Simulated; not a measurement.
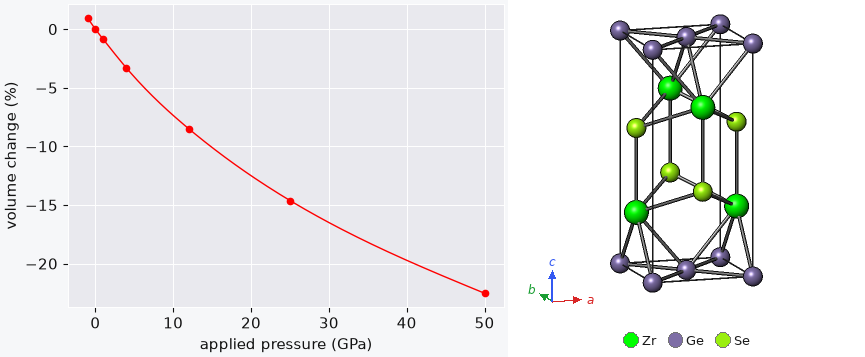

Plotted: volume change against applied pressure for ZrGeSe, space group P4/nmm (No. 129). The conventional cell is drawn beside the plot.

The given structure:
```cif
data_structure
_symmetry_space_group_name_H-M 'P 1'
_symmetry_Int_Tables_number 1
_cell_length_a 3.7186
_cell_length_b 3.7186
_cell_length_c 8.3750
_cell_angle_alpha 90.000
_cell_angle_beta 90.000
_cell_angle_gamma 90.000
_cell_volume 115.81
loop_
_atom_site_label
_atom_site_type_symbol
_atom_site_fract_x
_atom_site_fract_y
_atom_site_fract_z
_atom_site_occupancy
Zr1 Zr 0.00000 0.50000 0.26080 1
Zr2 Zr 0.50000 0.00000 0.73920 1
Ge1 Ge 0.00000 0.00000 0.00000 1
Ge2 Ge 0.50000 0.50000 0.00000 1
Se1 Se 0.00000 0.50000 0.62290 1
Se2 Se 0.50000 0.00000 0.37710 1
```

Computed with an electronic-structure code: volume, enthalpy and cell of a crystal along a series of hydrostatic pressures at zero temperature, keeping its symmetry; changes are against the given cell; the k mesh follows the cell and the gap; plane waves with PAW datasets, Γ-centred k mesh; energies extrapolated to zero smearing. Level: r2SCAN, no spin polarisation.

wave cutoff 500 eV; occupations Gaussian; k mesh at zero pressure 10×10×4; smearing width at zero pressure 0.1 eV.

From this curve and the settings, what does the calculation give for the change of a, change of c and enthalpy change at the same points?

The change of a falls from 0.23 % at applied pressure −1 GPa to −7.90 % at 50 GPa. The change of c falls from 0.51 % at applied pressure −1 GPa to −8.66 % at 50 GPa. The enthalpy change rises from −0.12 eV/atom at applied pressure −1 GPa to 5.20 eV/atom at 50 GPa.

```csv
applied pressure (GPa),change of a (%),change of c (%),enthalpy change (eV/atom)
-1,0.23,0.51,-0.12
0,0.00,0.00,0.00
1,-0.27,-0.33,0.12
4,-0.99,-1.37,0.47
12,-2.69,-3.37,1.38
25,-4.86,-5.67,2.76
50,-7.90,-8.66,5.20
```

Timing: 7 timed runs behind this (inputs of 6 atoms) took 3.9 to 11 min of wall time each (median 5.2 min), on one thread of Arm Neoverse N1 or Arm Neoverse V1. For example: r2SCAN cell relaxation, 11 min. Launch command: `dft run input.yaml --threads 1 --pin off --max-ram 2560MiB --backend cpu --events-out ev --progress --plain --runs-dir out`. The hosts were shared, and the program was a development build.
